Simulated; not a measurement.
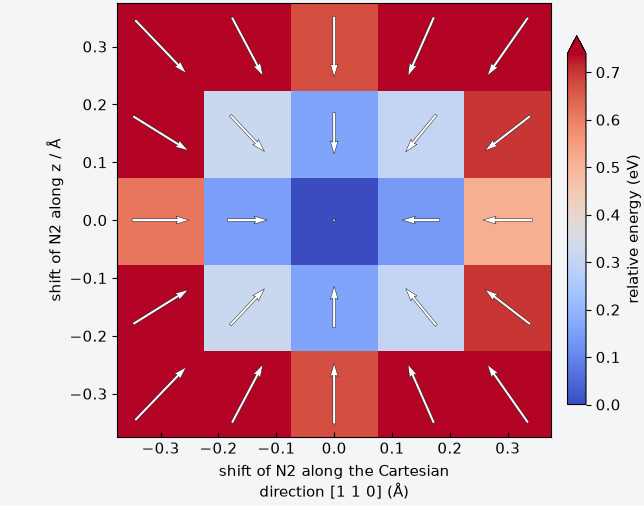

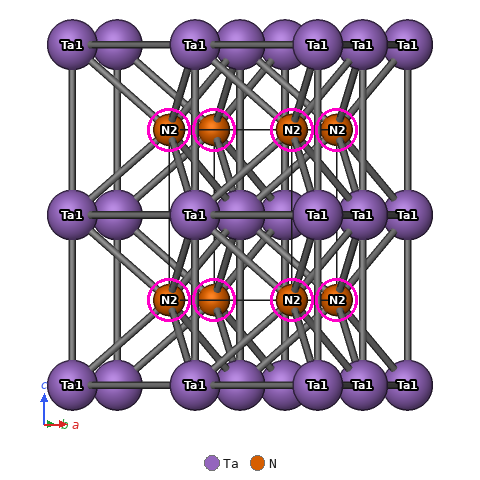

Energy landscape of TaN (P-6m2, No. 187; 2 atoms in the cell). 
- Atom N2 is moved over a plane while all other atoms and the cell stay fixed (its periodic images move with it) (x along [1 0 0], y along [1 2 0], z along [0 0 1] of the conventional cell).
- The first coordinate is: shift of N2 along the Cartesian direction [1 1 0]; the second: shift of N2 along z.
- The scan uses a 5 × 5 grid; 15 points were computed and 10 follow by symmetry.
- Points are written as (first, second).
- All energies are given in eV per cell relative to the lowest grid point.
- The reference cell is the one listed in the database, not relaxed at this level.
- Level of theory: DFT PBEsol, scalar-relativistic, plane waves, PAW. Settings: cutoff 420 eV, k-mesh 18×18×16 in the order of the run's cell vectors, gaussian smearing 0.15 eV, no spin polarisation.

Drawn: one coloured cell a grid point, arrows along the force (downhill), their lengths compressed, one colour for all values above the top of the scale. The second picture is the structure at the lowest point

**Where are the wells?**

The lowest grid point is at (0.00 Å, 0.00 Å). It is the only kind of minimum in the scanned range. The highest grid point, (−0.30 Å, −0.30 Å), lies 1.49 eV above the lowest. Near the minimum the well is nearly round, with a curvature of about 13 eV/Å².

Grid values (eV):

```
second ↓, first →  −0.30  −0.15  0.00  0.15  0.30
             0.30   1.49   0.87  0.67  0.84  1.29
             0.15   0.83   0.32  0.16  0.31  0.70
             0.00   0.62   0.15  0.00  0.14  0.51
            −0.15   0.83   0.32  0.16  0.31  0.70
            −0.30   1.49   0.87  0.67  0.84  1.29
```
